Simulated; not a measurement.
HfO2 (slab)

The calculation's input:

```
crystal:
  lattice:
    - [7.2091113505, 0.0, 0.0]
    - [-3.6045556753, 6.2432735683, 0.0]
    - [0.0, 0.0, 23.3577684616]
  atoms:
    - { symbol: O, position: [0.5, 0.5, 0.3424984717] }
    - { symbol: O, position: [0.5, 0.0, 0.3424984717] }
    - { symbol: O, position: [0.0, 0.5, 0.3424984717] }
    - { symbol: O, position: [0.0, 0.0, 0.3424984717] }
    - { symbol: Hf, position: [0.3333333333, 0.1666666667, 0.3739987773] }
    - { symbol: Hf, position: [0.3333333333, 0.6666666667, 0.3739987773] }
    - { symbol: Hf, position: [0.8333333333, 0.1666666667, 0.3739987773] }
    - { symbol: Hf, position: [0.8333333333, 0.6666666667, 0.3739987773] }
    - { symbol: O, position: [0.6666666667, 0.3333333333, 0.405499083] }
    - { symbol: O, position: [0.6666666667, 0.8333333333, 0.405499083] }
    - { symbol: O, position: [0.1666666667, 0.3333333333, 0.405499083] }
    - { symbol: O, position: [0.1666666667, 0.8333333333, 0.405499083] }
    - { symbol: O, position: [0.8333333333, 0.6666666667, 0.4684996943] }
    - { symbol: O, position: [0.8333333333, 0.1666666667, 0.4684996943] }
    - { symbol: O, position: [0.3333333333, 0.6666666667, 0.4684996943] }
    - { symbol: O, position: [0.3333333333, 0.1666666667, 0.4684996943] }
    - { symbol: Hf, position: [0.6666666667, 0.3333333333, 0.5] }
    - { symbol: Hf, position: [0.6666666667, 0.8333333333, 0.5] }
    - { symbol: Hf, position: [0.1666666667, 0.3333333333, 0.5] }
    - { symbol: Hf, position: [0.1666666667, 0.8333333333, 0.5] }
    - { symbol: O, position: [0.0, 0.5, 0.5315003057] }
    - { symbol: O, position: [0.0, 0.0, 0.5315003057] }
    - { symbol: O, position: [0.5, 0.5, 0.5315003057] }
    - { symbol: O, position: [0.5, 0.0, 0.5315003057] }
    - { symbol: O, position: [0.1666666667, 0.8333333333, 0.594500917] }
    - { symbol: O, position: [0.1666666667, 0.3333333333, 0.594500917] }
    - { symbol: O, position: [0.6666666667, 0.8333333333, 0.594500917] }
    - { symbol: O, position: [0.6666666667, 0.3333333333, 0.594500917] }
    - { symbol: Hf, position: [0.0, 0.5, 0.6260012227] }
    - { symbol: Hf, position: [0.0, 0.0, 0.6260012227] }
    - { symbol: Hf, position: [0.5, 0.5, 0.6260012227] }
    - { symbol: Hf, position: [0.5, 0.0, 0.6260012227] }
    - { symbol: O, position: [0.3333333333, 0.6666666667, 0.6575015283] }
    - { symbol: O, position: [0.3333333333, 0.1666666667, 0.6575015283] }
    - { symbol: O, position: [0.8333333333, 0.6666666667, 0.6575015283] }
    - { symbol: O, position: [0.8333333333, 0.1666666667, 0.6575015283] }
basis:
  ecutwfc: 420
kpoints:
  mp_grid: { grid: [3, 3, 1] }
hamiltonian:
  xc: pbe
scf:
  occupations: { method: gaussian, width: 0.05 }
output:
  forces: true
  eigenvalues: true
  write_density: true
  write_potential: true
  elf: true
  volumetric_format: npy
relax:
  adjacent_minimum: "off"
  f_tol: 0.03
  max_steps: 70
  constraints: [{ sites: [0, 1, 2, 3, 4, 5, 6, 7, 8, 9, 10, 11, 12, 13, 14, 15] }]
efield:
  axis: 3
  dipole_correction: true
  ramp_width: 0.04
```

Command:

```sh
dft run input.yaml --threads 4 --pin off --max-ram 10240MiB --backend cpu --events-out ev --progress --plain --runs-dir out
```

The fields are those of the run's last geometry, not of the input's.

Relaxed with some atoms held in place (force components of up to 0.9 eV/Å remain on those).

Computed with DFT PBE, scalar-relativistic, plane waves, PAW.

Core electrons are frozen (PAW), and the valence fields are smoothed inside the atomic spheres.

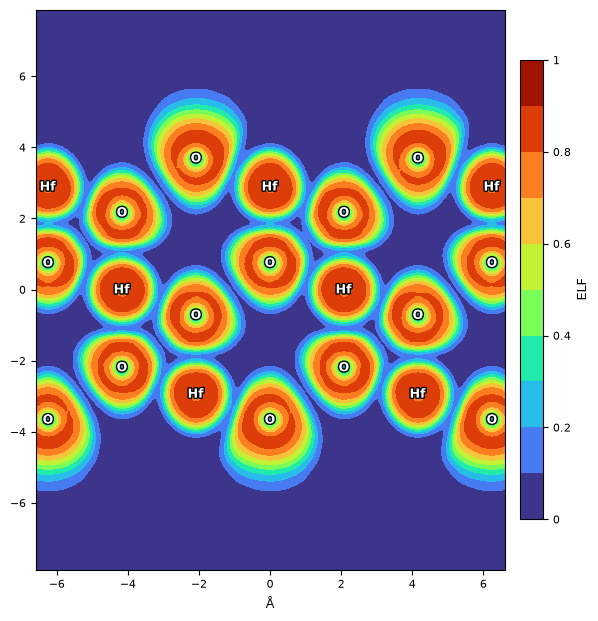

Figure 1. ELF on the (110) plane of the calculation cell, a cut from vacuum to vacuum.

What do the fields say about this system?

Answer.
- Atoms in the plane: O and Hf.
- Hf–O (2.16 Å): the ELF peaks at about 0.85 in the valence shell of O, 0.6 Å from its nucleus, and drops to about 0.20 between the two atoms; no localised pair shows between them.
- Hf–O (2.20 Å): the ELF peaks at about 0.85 in the valence shell of O, 0.6 Å from its nucleus, and drops to about 0.15 between the two atoms (no localised pair shows between them).
- The features right at Hf lie inside the PAW spheres, where the map follows smoothed inner orbitals and isn't to be read closely.

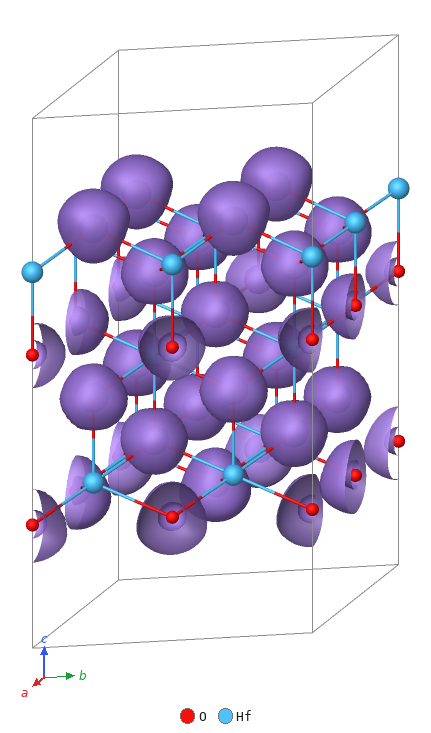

Figure 2. Isosurface of the ELF at 0.7 (purple), seen slightly off an axis. Only the valence region is drawn (cores and ρ < 0.01 e/Å³ removed). Sticks mark near contacts.

Identify the bonds, lone pairs and shells in this picture.

Answer. The surface consists of 24 regions wrapped around O (the valence shell of each), counted in one cell of 36 atoms. Counts are for one cell; the picture repeats the cell along the surface. Along the contacts the grid gives the following. Hf–O (2.15 Å): the ELF peaks at about 0.85 in the valence shell of O, 0.6 Å from its nucleus, and is about 0.20 at the midpoint (no shared electron pair shows on this line).

Metal or insulator at this level of theory?

Answer. It is gapped, with a Kohn–Sham gap of 4.1 eV on the k-point mesh (the band edges may lie off the mesh, which would make the gap smaller).

A run of the PBE relaxation behind this (36 atoms in its input) took 50 s of wall time on 4 threads of AMD EPYC 9R45 (Zen 5), with a peak memory of 3.6 GiB. The host was shared, so the time is rough. The program was a development build.
